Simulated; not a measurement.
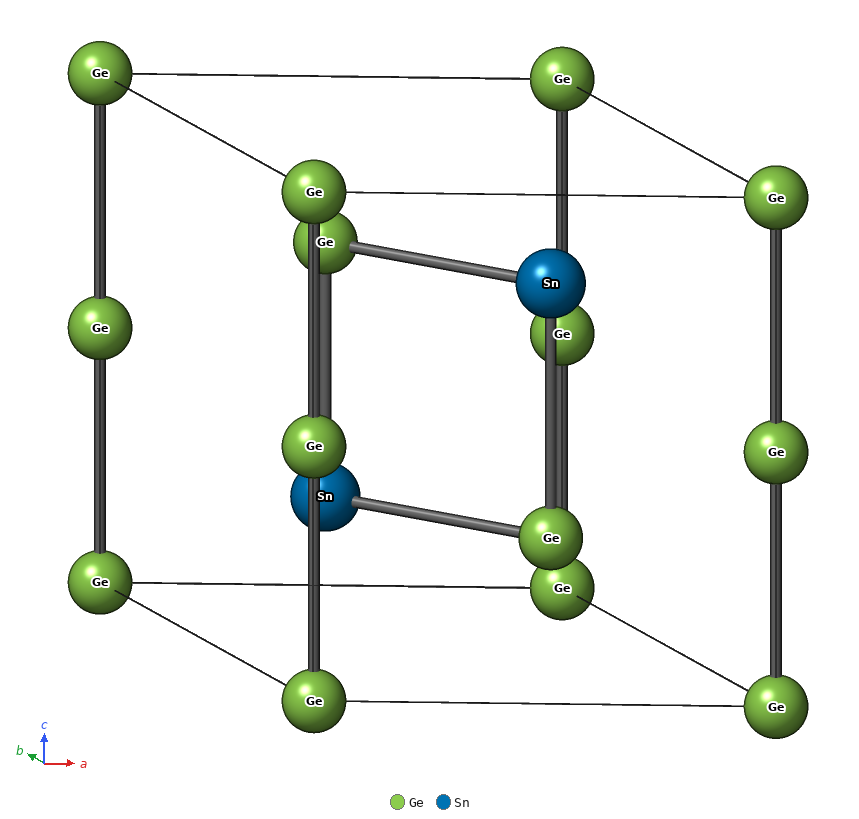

An orthographic ball-and-stick view of the structure, from a general direction. One conventional unit cell is outlined, and atoms on its boundary appear in each equivalent place. Cell: a = 5.026 Å, b = 5.026 Å, c = 5.777 Å, α = 90.00°, β = 90.00°, γ = 120.00°.

The structure is one of SnGe2. It belongs to space group P6_3/mmc (No. 194) and has a primitive hexagonal lattice. The arrangement is known as Ni₂In type. Content of the cell: 2 Sn, 4 Ge (Z = 2). The numbers of neighbours within bonding distance are Sn 5 and Ge 2 to 5 (mean 3.5).

Starting structure: a structure as deposited in the Crystallography Open Database, with elements exchanged, so it need not be a known form of the compound. The geometry was optimised with the program, DFT PBEsol, scalar-relativistic, plane waves, PAW.

Time and hardware: the PBEsol cell relaxation behind this (6 atoms in its input) took 2.5 min of wall time on one thread of Arm Neoverse V1, with a peak memory of 0.62 GiB. The host was shared with other jobs. The program was a development build.
